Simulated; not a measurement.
TiRh

The calculation's input:

```
crystal:
  lattice:
    - [2.988, 0.0, 0.0]
    - [0.0, 2.988, 0.0]
    - [0.0, 0.0, 3.35]
  atoms:
    - { symbol: Ti, position: [0.5, 0.5, 0.5] }
    - { symbol: Rh, position: [-0.0354973284, -0.0354973284, -0.0895522388] }
basis:
  ecutwfc: 500
kpoints:
  mp_grid: { grid: [16, 16, 14] }
hamiltonian:
  xc: r2scan
scf:
  occupations: { method: gaussian, width: 0.15 }
output:
  forces: true
  stress: true
  eigenvalues: true
  write_density: true
  write_potential: true
  elf: true
  volumetric_format: npy
```

Launched as:

```sh
dft run input.yaml --threads 1 --pin off --max-ram 2560MiB --backend cpu --events-out ev --progress --plain --runs-dir out
```

Below, planes, directions and counts refer to the conventional cell (a = 4.23 Å, b = 4.23 Å, c = 3.35 Å, α = 90.00°, β = 90.00°, γ = 90.00°).

Space group Cm; changed on purpose from its base cell (atom 2 (Rh) moved by (-0.150, -0.300) A along [1 1 0] and z); not relaxed (largest force 1.6 eV/Å); computed pressure about 4 GPa in this cell; computed without spin polarisation.

Level of theory: DFT r2SCAN, scalar-relativistic, plane waves, PAW.

### Predict the valence pseudo-density and electron localisation function between the atoms.

Ti–Rh (2.40 Å): the density is about 0.53 e/Å³ at the midpoint; the ELF is about 0.30 at the midpoint: no localised pair shows between them.
Ti–Rh (2.65 Å): the density is about 0.33 e/Å³ at the midpoint; the ELF is about 0.25 at the midpoint (no shared electron pair shows on this line).

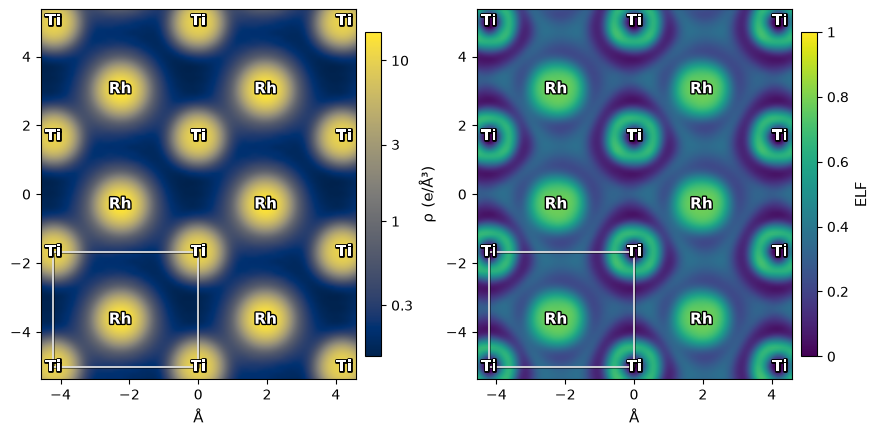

Computed valence pseudo-density and electron localisation function on the (010) plane of the conventional cell, in this order. 

In a PAW calculation such maps are meaningful between the atoms, not at the nuclei.

Run time: the r2SCAN single point behind this (2 atoms in its input) took 2.4 min of wall time on one thread of Arm Neoverse V1, with a peak memory of 0.96 GiB. The host was shared with other jobs. The program was a development build.
